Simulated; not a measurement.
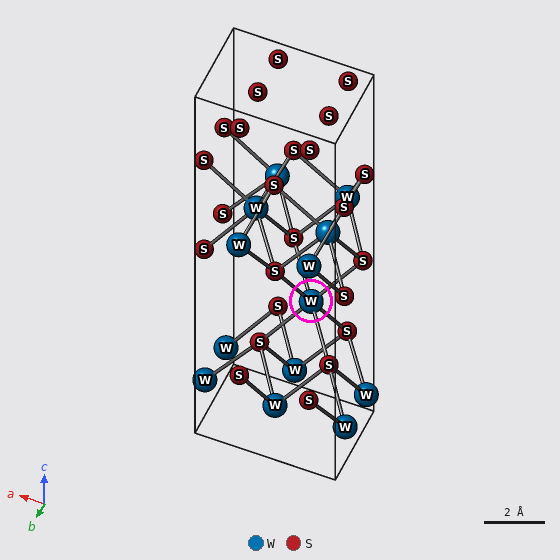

Figure: ball-and-stick view from a general direction. The lines enclose the supercell; boundary atoms appear with their images. The host is WS₂, in a cell of 24 sites, and the cell carries a charge of +1. A ring marks the defect's site.

> What imperfection does the supercell contain?

An interstitial tungsten atom. It is bonded to six S in a distorted octahedral arrangement at about 2.4 Å. Some metal-metal contacts may not be counted.

The calculation used DFT PBE+D3(BJ), scalar-relativistic, plane waves, PAW, with a kinetic-energy cutoff of 420 eV, 3×3×2 k-mesh, Gaussian smearing of 0.01 eV, collinear spins.

> Does the defect carry a magnetic moment?

Yes, a net moment of 1.4 μB per cell in this solution.

The atoms were relaxed in the host's cell with DFT PBE+D3(BJ), scalar-relativistic, plane waves, PAW.

Run time: the PBE+D3(BJ) relaxation behind this (25 atoms in its input) took 10 min of wall time on 4 threads of Arm Neoverse V1, with a peak memory of 1.9 GiB. The machine was shared, and the program was a development build.
